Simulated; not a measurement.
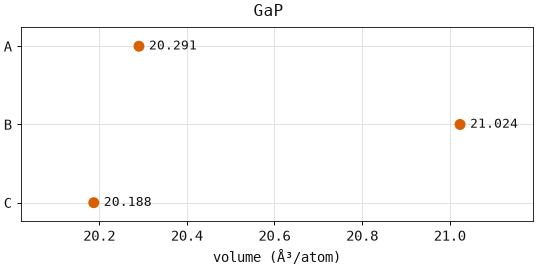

The figure shows the volume by functional for GaP, space group R-3m (No. 166). The labels are replaced by letters. In alphabetical order the cases are: PBE; PBE+D3(BJ); PBEsol.

The cell holds 4 atoms.

How it was computed, with an electronic-structure code: volume and cell lengths of one structure relaxed by several density functionals; plane waves with PAW datasets, Γ-centred k mesh. All runs: no spin polarisation.

| setting | value |
| --- | --- |
| occupations | Gaussian |
| smearing width | 0.02 eV |

The space group named is that of the starting cell.

> Which letter stands for which functional?

A: PBE+D3(BJ) (20.3 Å³/atom); B: PBE (21.0 Å³/atom); C: PBEsol (20.2 Å³/atom).

Note: a crossing between the sampled k points may be missed.

Run times: 3 of the runs behind this (inputs of 4 atoms) needed 46 to 99 s of wall time each, on one thread of Arm Neoverse V1 or Intel Xeon Platinum 8259CL (Skylake/Cascade Lake). The hosts were shared, and the program was a development build.
